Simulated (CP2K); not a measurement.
System: AlPt (space group Pm-3m).

Computed with CP2K 2026.2: DFT in Gaussian orbitals with a plane-wave density, no spin polarisation; energies at scaled volumes of the given cell, shape and fractions fixed, counted from the fit's minimum, third-order Birch-Murnaghan fit. All runs: no spin polarisation.

```
       setting                        value
        k mesh                        9×9×9
   occupations                  Fermi–Dirac
smearing width                      0.05 eV
    potentials  GTH PBE with UZH TZVP basis
density cutoff                      6123 eV
```

What does the calculation give for the energy against volume, with one curve for each functional? The cases: PBEsol; PBE.

The fitted equilibrium volumes, smallest first, are PBEsol 14.423, PBE 14.727 Å³/atom. The fitted bulk moduli, smallest first, are PBE 185.8, PBEsol 200.9 GPa.

PBEsol:
```csv
volume (Å³/atom),energy (meV/atom)
13.89,13.42
14.18,2.60
14.48,0.13
14.77,5.09
15.07,16.67
15.36,34.13
15.66,56.79
```

PBE:
```csv
volume (Å³/atom),energy (meV/atom)
13.89,31.14
14.18,12.57
14.48,2.52
14.77,0.08
15.07,4.40
15.36,14.75
15.66,30.40
```

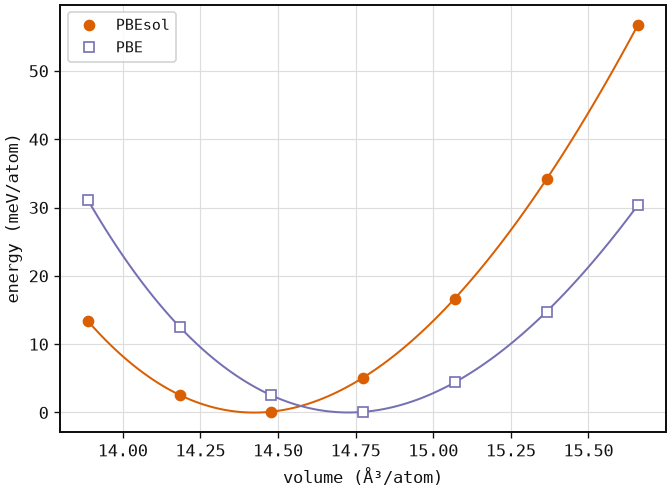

Caveats: spin-orbit coupling left out, heavy elements.

Wall time of the runs with 2 atoms in the input: PBEsol equation of state, 5.9 min on one thread of Arm Neoverse V2; PBE equation of state, 12 min on one thread of AMD EPYC 7R43 (Zen 3). Each time covers all that its run computed. The hosts were shared with other jobs, which can slow a run.
